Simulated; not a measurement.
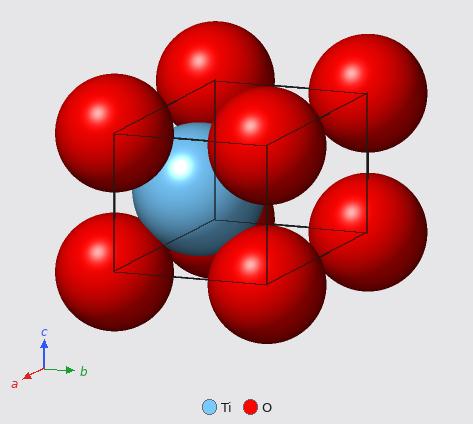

Crystal structure, space-filling style, seen from a general direction. The edges of the conventional unit cell are marked.

The formula is TiO. It is primitive hexagonal, space group P-6m2 (No. 187). The prototype is tungsten carbide (WC) type. Cell content 1 Ti, 1 O; Z = 1.

The structure was taken from a structure based on an entry of the Crystallography Open Database. It was relaxed at fixed volume with DFT r2SCAN, scalar-relativistic, plane waves, PAW.

At this level of theory the cell isn't at rest (stretched, at -20 GPa), so its distances can differ from those at equilibrium, the more so the softer the solid.

Time and hardware: the r2SCAN fixed-volume relaxation behind this needed 2.3 min of wall time on one thread of AMD EPYC (Zen 3). Shared host; development build.
